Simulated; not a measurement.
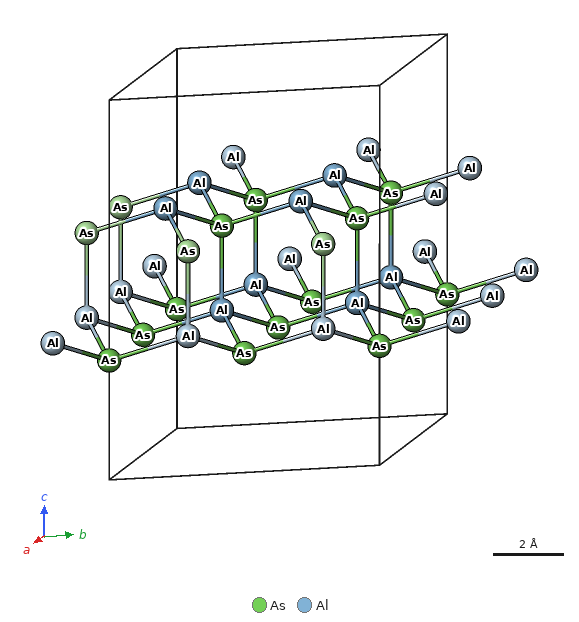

*The starting structure (ball-and-stick view of the 2 × 2 repeat of the cell, with the vacuum cut short, seen slightly off an axis; neighbours outside the cell are drawn fainter). An atom can appear more than once, as a periodic image.*

Near neighbours in the periodic cell (some may lie outside the picture): As has 3 Al at 2.48 Å; Al has 4 As at 2.48 Å; As has 4 Al at 2.48 Å; Al has 3 As at 2.48 Å.

**Geometry relaxation of AlAs (part 1 of 2)**

System: AlAs (slab, 4 atoms in the cell).
Method: DFT PBE, scalar-relativistic, plane waves, PAW, PAW set soft_1, no spin polarisation.

The structure derives from an entry of the Crystallography Open Database. The input holds or restrains some coordinates.

### The input
```yaml
crystal:
  lattice:
    - [4.0498608267, 0.0, 0.0]
    - [-2.0249304133, 3.5072823577, 0.0]
    - [0.0, 0.0, 18.1333718978]
  atoms:
    - { symbol: As, position: [0.0, 0.0, 0.3860285908] }
    - { symbol: Al, position: [0.3333333333, 0.6666666667, 0.4316171545] }
    - { symbol: As, position: [0.3333333333, 0.6666666667, 0.5683828455] }
    - { symbol: Al, position: [0.6666666667, 0.3333333333, 0.6139714092] }
basis:
  ecutwfc: 420
kpoints:
  mp_grid: { grid: [9, 9, 1] }
hamiltonian:
  xc: pbe
  pseudopotentials: { kind: paw, paw: { folder: soft_1 } }
scf:
  occupations: { method: gaussian, width: 0.05 }
output:
  forces: true
  eigenvalues: true
relax:
  adjacent_minimum: "off"
  f_tol: 0.03
  max_steps: 50
  constraints: [{ sites: [0, 1] }]
efield:
  axis: 3
  dipole_correction: true
  ramp_width: 0.04
```

Launch command:
```bash
dft run input.yaml --threads 1 --pin off --max-ram 3072MiB --backend cpu --events-out ev --progress --plain --runs-dir out
```

### Log
```
Engine: dft, aarch64-unknown-linux-gnu
Pseudopotentials: kind: paw
Pseudopotential: As, paw, valence charge 15, recommended cutoff 420 eV (normal), [file]
Pseudopotential: Al, paw, valence charge 3, recommended cutoff 420 eV (normal), [file]
Functional definition: PBE
  parameter kappa = 0.804
  parameter beta = 0.06672455060314922
  exchange = pbe_x(kappa = kappa, mu = beta*pi^2/3)
  correlation = pbe_c(beta = beta)
Crystal: 4 atoms, lattice volume = 257.567 Å³
Basis set: ecut = 420 eV, 5053 PW (Γ), exchange–correlation on 60×60×250 points (8 copies of the dense FFT grid, shifted against one another)
Bands: 22, of which v1, the nominal top of the filled ones, is band 18 counted from 1 (17 counted from 0)
Symmetry: 6 space group operations
Space group: P3m1 (ITA 156), of the structure as read, at distance tolerance 6.4e-5 Å
k-points: 12 of 81 (time reversal used)
Non-local potential: As, projectors of the file, l = 0: 2, l = 1: 2, l = 2: 3, l = 3: 1
Non-local potential: Al, projectors of the file, l = 0: 2, l = 1: 2, l = 2: 1
PAW form: soft (Blöchl's): semilocal exchange-correlation on the pseudo side does not see the compensation charge
PAW one-centre angular grid: As, 590 points (default); XC on 64 Gauss nodes
PAW one-centre angular grid: Al, 110 points (default); XC on 64 Gauss nodes
Initial density: superposition of atomic densities (neutral atoms: chi_scale 0, normalization atom)
Initial wavefunctions: pseudopotential atomic-orbital guess
Functional: x = pbe(κ = 0.804, μ = 0.2195149727645171), c = pbe(β = 0.06672455060314922)
SCF iter   1: F=—  HF=-10788.512407 eV  |F-HF|=—  |Δ(HF+E_count)|=         —  Δρ=2.47e-2  dr2=7.30e0  ethr=3.10e-3  p=0.000 e·Å  D=4.70e-8 V/Å  ΔV_dip=-0.00 eV  dr2_dipole=2.48e0  V_vac-E_F(+/−)=5.94/5.94 eV  ⟨swp⟩=7.2  Hψ=1416  notcnv=0
efield: sawtooth ramp at fractional position 0.9800 (placed from the atoms, in the widest stretch of the axis that holds none; the zero of the levels goes with the place), width 0.0400; the density the first Hamiltonian is built on has a dipole p = 0.000 e·Å; the dipole correction subtracts the counter field D = 4.70e-8 V/Å, which shifts the + side's vacuum level by -0.00 eV against the − side's; the planar-averaged density in the ramp window peaks in size at 5.4e-7 e/Å³
preconditioner: auto → Resta (q_TF=auto, 1.965 Å⁻¹)  ε∞=2.4  [insulator: Δε(μ)=1.930 eV  Ē_g=7.963 eV  σ=0.050 eV  W_gap=1.00  n_scr=40 (ndim 8)  ℏωp=9.3 eV  f_vac=0.550  D(μ)=0.00/eV (n_scr^D=0)  ε∞_Penn≈2.4  vacuum switching on, ρ_ref=4.6e-3 e/Å³]
SCF iter   2: F=—  HF=-10792.244119 eV  |F-HF|=—  |Δ(HF+E_count)|=    3.73e0  Δρ=3.97e-2  dr2=8.87e1  ethr=3.10e-3  p=0.595 e·Å  D=4.18e-1 V/Å  ΔV_dip=-7.58 eV  dr2_dipole=4.52e1  V_vac-E_F(+/−)=0.63/8.21 eV  ⟨swp⟩=5.7  Hψ=676  notcnv=0  recentre
preconditioner: auto → LDOS  [insulator: Δε(μ)=0.060 eV  Ē_g=6.708 eV  σ=0.050 eV  W_gap=0.54  n_scr=40 (ndim 8)  ℏωp=9.2 eV  f_vac=0.555  D(μ)=5.50/eV (n_scr^D=40)  ε∞_Penn≈2.9  β→1.0]
SCF iter   3: F=—  HF=-10788.081517 eV  |F-HF|=—  |Δ(HF+E_count)|=    4.16e0  Δρ=1.96e-2  dr2=4.99e0  ethr=3.10e-3  p=0.032 e·Å  D=2.22e-2 V/Å  ΔV_dip=-0.40 eV  dr2_dipole=1.79e0  V_vac-E_F(+/−)=5.47/5.88 eV  ⟨swp⟩=4.5  Hψ=580  notcnv=0  defer=2
SCF iter   4: F=—  HF=-10787.526389 eV  |F-HF|=—  |Δ(HF+E_count)|=   5.55e-1  Δρ=1.32e-2  dr2=1.54e0  ethr=3.10e-3  p=0.148 e·Å  D=1.04e-1 V/Å  ΔV_dip=-1.89 eV  dr2_dipole=3.88e-1  V_vac-E_F(+/−)=4.31/6.20 eV  ⟨swp⟩=2.8  Hψ=418  notcnv=0
SCF iter   5: F=—  HF=-10787.773810 eV  |F-HF|=—  |Δ(HF+E_count)|=   2.47e-1  Δρ=1.63e-2  dr2=1.12e1  ethr=3.10e-3  p=0.299 e·Å  D=2.10e-1 V/Å  ΔV_dip=-3.81 eV  dr2_dipole=5.60e0  V_vac-E_F(+/−)=2.20/6.01 eV  ⟨swp⟩=3.9  Hψ=589  notcnv=0  recentre
SCF iter   6: F=—  HF=-10787.306979 eV  |F-HF|=—  |Δ(HF+E_count)|=   4.67e-1  Δρ=1.91e-3  dr2=1.57e-1  ethr=3.10e-3  p=0.196 e·Å  D=1.38e-1 V/Å  ΔV_dip=-2.50 eV  dr2_dipole=6.73e-2  V_vac-E_F(+/−)=3.04/5.54 eV  ⟨swp⟩=2.6  Hψ=391  notcnv=0  defer=3
SCF iter   7: F=—  HF=-10787.310599 eV  |F-HF|=—  |Δ(HF+E_count)|=   3.62e-3  Δρ=2.33e-3  dr2=2.57e-1  ethr=4.35e-4  p=0.205 e·Å  D=1.44e-1 V/Å  ΔV_dip=-2.61 eV  dr2_dipole=1.25e-1  V_vac-E_F(+/−)=2.97/5.57 eV  ⟨swp⟩=1.9  Hψ=287  notcnv=0  defer=3
SCF iter   8: F=—  HF=-10787.298772 eV  |F-HF|=—  |Δ(HF+E_count)|=   1.18e-2  Δρ=4.40e-4  dr2=1.21e-3  ethr=4.35e-4  p=0.185 e·Å  D=1.30e-1 V/Å  ΔV_dip=-2.36 eV  dr2_dipole=1.32e-4  V_vac-E_F(+/−)=3.14/5.50 eV  ⟨swp⟩=2.4  Hψ=293  notcnv=0  defer=3
SCF iter   9: F=—  HF=-10787.299819 eV  |F-HF|=—  |Δ(HF+E_count)|=   1.05e-3  Δρ=6.38e-4  dr2=1.75e-2  ethr=3.36e-6  p=0.191 e·Å  D=1.34e-1 V/Å  ΔV_dip=-2.43 eV  dr2_dipole=9.22e-3  V_vac-E_F(+/−)=3.09/5.53 eV  ⟨swp⟩=2.2  Hψ=381  notcnv=0  defer=2
SCF iter  10: F=—  HF=-10787.298847 eV  |F-HF|=—  |Δ(HF+E_count)|=   9.72e-4  Δρ=1.02e-4  dr2=4.59e-4  ethr=3.36e-6  p=0.183 e·Å  D=1.29e-1 V/Å  ΔV_dip=-2.34 eV  dr2_dipole=2.10e-4  V_vac-E_F(+/−)=3.17/5.50 eV  ⟨swp⟩=1.5  Hψ=325  notcnv=0  defer=2
SCF iter  11: F=—  HF=-10787.298815 eV  |F-HF|=—  |Δ(HF+E_count)|=   3.24e-5  Δρ=3.82e-5  dr2=6.68e-5  ethr=1.28e-6  p=0.183 e·Å  D=1.28e-1 V/Å  ΔV_dip=-2.33 eV  dr2_dipole=3.39e-5  V_vac-E_F(+/−)=3.18/5.50 eV  ⟨swp⟩=1.0  Hψ=270  notcnv=0  defer=2
SCF iter  12: F=-10787.298811 eV  HF=-10787.298812 eV  |F-HF|=6.81e-7  |Δ(HF+E_count)|=   3.43e-6  Δρ=8.05e-6  dr2=5.40e-7  ethr=6.25e-8  p=0.182 e·Å  D=1.28e-1 V/Å  ΔV_dip=-2.32 eV  dr2_dipole=1.81e-7  V_vac-E_F(+/−)=3.18/5.50 eV  ⟨swp⟩=10.0  Hψ=1291  notcnv=0
SCF 1 converged in 12 iterations: F = -10787.298811 eV  dr2 = 5.40e-7
  greatest PAW one-centre occupation: 0.999 electrons in one spin orbital (limit 2), on the As atom at site 0 (counted from 0), in its partial waves of l = 2
relax step   1: F+E_penalty+E_count = -10787.29881097 eV  Δ(F+E_penalty+E_count) = +0.000e0 eV  max|allowed force component| = 1.348e0 eV/Å  Δτ_max = 0.0000 Å  (12 SCF iters, dr2 threshold 2.25e-5 eV, accepted)
Initial density: handed on by an earlier stage of this run
Initial wavefunctions: those handed on with the density
iter 1 solved again at ethr=3.25e-4 eV; its pass at ethr=3.10e-3 eV (dr2=1.17e-1 eV) is discarded
SCF iter   1: F=—  HF=-10787.429220 eV  |F-HF|=—  |Δ(HF+E_count)|=         —  Δρ=2.67e-3  dr2=1.00e-1  ethr=3.25e-4  p=0.182 e·Å  D=1.28e-1 V/Å  ΔV_dip=-2.32 eV  dr2_dipole=3.23e-2  V_vac-E_F(+/−)=3.08/5.41 eV  ⟨swp⟩=1.2  Hψ=1122  notcnv=0
efield: sawtooth ramp at fractional position 0.9800 (handed on by an earlier solve), width 0.0400; the density the first Hamiltonian is built on has a dipole p = 0.182 e·Å; the dipole correction subtracts the counter field D = 1.28e-1 V/Å, which shifts the + side's vacuum level by -2.32 eV against the − side's; the planar-averaged density in the ramp window peaks in size at 1.5e-6 e/Å³
preconditioner: auto → Resta (q_TF=auto, 1.965 Å⁻¹)  ε∞=2.6  [insulator: Δε(μ)=0.333 eV  Ē_g=7.335 eV  σ=0.050 eV  W_gap=1.00  n_scr=40 (ndim 8)  ℏωp=9.3 eV  f_vac=0.568  D(μ)=0.00/eV (n_scr^D=0)  ε∞_Penn≈2.6  vacuum switching on, ρ_ref=3.9e-3 e/Å³]
SCF iter   2: F=—  HF=-10787.476886 eV  |F-HF|=—  |Δ(HF+E_count)|=   4.77e-2  Δρ=5.42e-3  dr2=1.11e0  ethr=2.78e-4  p=0.242 e·Å  D=1.70e-1 V/Å  ΔV_dip=-3.09 eV  dr2_dipole=5.64e-1  V_vac-E_F(+/−)=2.71/5.79 eV  ⟨swp⟩=3.7  Hψ=446  notcnv=0
preconditioner: auto → LDOS  [insulator: Δε(μ)=0.170 eV  Ē_g=7.198 eV  σ=0.050 eV  W_gap=0.98  n_scr=40 (ndim 8)  ℏωp=9.3 eV  f_vac=0.569  D(μ)=0.17/eV (n_scr^D=2)  ε∞_Penn≈2.7  β→1.0]
SCF iter   3: F=—  HF=-10787.418764 eV  |F-HF|=—  |Δ(HF+E_count)|=   5.81e-2  Δρ=7.92e-4  dr2=1.42e-2  ethr=2.78e-4  p=0.191 e·Å  D=1.34e-1 V/Å  ΔV_dip=-2.44 eV  dr2_dipole=4.27e-3  V_vac-E_F(+/−)=3.09/5.53 eV  ⟨swp⟩=3.0  Hψ=469  notcnv=0
SCF iter   4: F=—  HF=-10787.417738 eV  |F-HF|=—  |Δ(HF+E_count)|=   1.03e-3  Δρ=4.20e-4  dr2=2.70e-3  ethr=3.95e-5  p=0.191 e·Å  D=1.34e-1 V/Å  ΔV_dip=-2.43 eV  dr2_dipole=7.28e-4  V_vac-E_F(+/−)=3.07/5.50 eV  ⟨swp⟩=2.0  Hψ=384  notcnv=0
SCF iter   5: F=—  HF=-10787.417355 eV  |F-HF|=—  |Δ(HF+E_count)|=   3.83e-4  Δρ=1.07e-4  dr2=2.40e-4  ethr=7.49e-6  p=0.193 e·Å  D=1.36e-1 V/Å  ΔV_dip=-2.46 eV  dr2_dipole=8.15e-5  V_vac-E_F(+/−)=3.06/5.52 eV  ⟨swp⟩=2.0  Hψ=342  notcnv=0
SCF iter   6: F=-10787.417334 eV  HF=-10787.417344 eV  |F-HF|=1.01e-5  |Δ(HF+E_count)|=   1.12e-5  Δρ=3.06e-5  dr2=9.75e-6  ethr=2.78e-7  p=0.193 e·Å  D=1.35e-1 V/Å  ΔV_dip=-2.46 eV  dr2_dipole=3.09e-6  V_vac-E_F(+/−)=3.06/5.52 eV  ⟨swp⟩=5.8  Hψ=1219  notcnv=0
SCF 2 converged in 6 iterations: F = -10787.417334 eV  dr2 = 9.75e-6
relax step   2: F+E_penalty+E_count = -10787.41733364 eV  Δ(F+E_penalty+E_count) = -1.185e-1 eV  max|allowed force component| = 4.474e-1 eV/Å  Δτ_max = 0.1043 Å  (6 SCF iters, dr2 threshold 1.00e-4 eV, accepted)
SCF iter   1: F=—  HF=-10787.440394 eV  |F-HF|=—  |Δ(HF+E_count)|=         —  Δρ=2.09e-3  dr2=2.25e-2  ethr=1.90e-3  p=0.193 e·Å  D=1.35e-1 V/Å  ΔV_dip=-2.46 eV  dr2_dipole=2.96e-4  V_vac-E_F(+/−)=3.04/5.50 eV  ⟨swp⟩=3.4  Hψ=720  notcnv=0
efield: sawtooth ramp at fractional position 0.9800 (handed on by an earlier solve), width 0.0400; the density the first Hamiltonian is built on has a dipole p = 0.193 e·Å; the dipole correction subtracts the counter field D = 1.35e-1 V/Å, which shifts the + side's vacuum level by -2.46 eV against the − side's; the planar-averaged density in the ramp window peaks in size at 1.1e-6 e/Å³
preconditioner: auto → Resta (q_TF=auto, 1.965 Å⁻¹)  ε∞=2.6  [insulator: Δε(μ)=0.196 eV  Ē_g=7.286 eV  σ=0.050 eV  W_gap=0.99  n_scr=40 (ndim 8)  ℏωp=9.3 eV  f_vac=0.564  D(μ)=0.02/eV (n_scr^D=0)  ε∞_Penn≈2.6  vacuum switching on, ρ_ref=3.8e-3 e/Å³]
SCF iter   2: F=—  HF=-10787.438363 eV  |F-HF|=—  |Δ(HF+E_count)|=   2.03e-3  Δρ=1.15e-3  dr2=1.18e-2  ethr=6.25e-5  p=0.199 e·Å  D=1.40e-1 V/Å  ΔV_dip=-2.53 eV  dr2_dipole=4.53e-3  V_vac-E_F(+/−)=3.03/5.57 eV  ⟨swp⟩=2.1  Hψ=440  notcnv=0
SCF iter   3: F=—  HF=-10787.440571 eV  |F-HF|=—  |Δ(HF+E_count)|=   2.21e-3  Δρ=1.12e-3  dr2=3.45e-2  ethr=3.28e-5  p=0.181 e·Å  D=1.27e-1 V/Å  ΔV_dip=-2.30 eV  dr2_dipole=1.77e-2  V_vac-E_F(+/−)=3.14/5.45 eV  ⟨swp⟩=2.0  Hψ=357  notcnv=0
SCF iter   4: F=—  HF=-10787.437553 eV  |F-HF|=—  |Δ(HF+E_count)|=   3.02e-3  Δρ=4.07e-4  dr2=6.46e-4  ethr=3.28e-5  p=0.195 e·Å  D=1.37e-1 V/Å  ΔV_dip=-2.49 eV  dr2_dipole=1.30e-4  V_vac-E_F(+/−)=3.04/5.52 eV  ⟨swp⟩=2.0  Hψ=338  notcnv=0
SCF iter   5: F=—  HF=-10787.437568 eV  |F-HF|=—  |Δ(HF+E_count)|=   1.49e-5  Δρ=7.31e-5  dr2=1.51e-5  ethr=1.80e-6  p=0.195 e·Å  D=1.37e-1 V/Å  ΔV_dip=-2.48 eV  dr2_dipole=7.31e-7  V_vac-E_F(+/−)=3.03/5.51 eV  ⟨swp⟩=1.8  Hψ=310  notcnv=0
SCF iter   6: F=-10787.437574 eV  HF=-10787.437574 eV  |F-HF|=1.01e-7  |Δ(HF+E_count)|=   5.78e-6  Δρ=2.25e-5  dr2=1.93e-6  ethr=3.47e-8  p=0.195 e·Å  D=1.37e-1 V/Å  ΔV_dip=-2.49 eV  dr2_dipole=4.81e-8  V_vac-E_F(+/−)=3.03/5.51 eV  ⟨swp⟩=7.9  Hψ=1218  notcnv=0
SCF 3 converged in 6 iterations: F = -10787.437574 eV  dr2 = 1.93e-6
relax step   3: F+E_penalty+E_count = -10787.43757409 eV  Δ(F+E_penalty+E_count) = -2.024e-2 eV  max|allowed force component| = 8.901e-2 eV/Å  Δτ_max = 0.0964 Å  (6 SCF iters, dr2 threshold 1.25e-5 eV, accepted)
```

Time and hardware: a run of the PBE relaxation behind this (4 atoms in its input) took 9.1 s of wall time on one thread of AMD EPYC 9R45 (Zen 5), with a peak memory of 0.5 GiB. The host was shared, and the program was a development build.
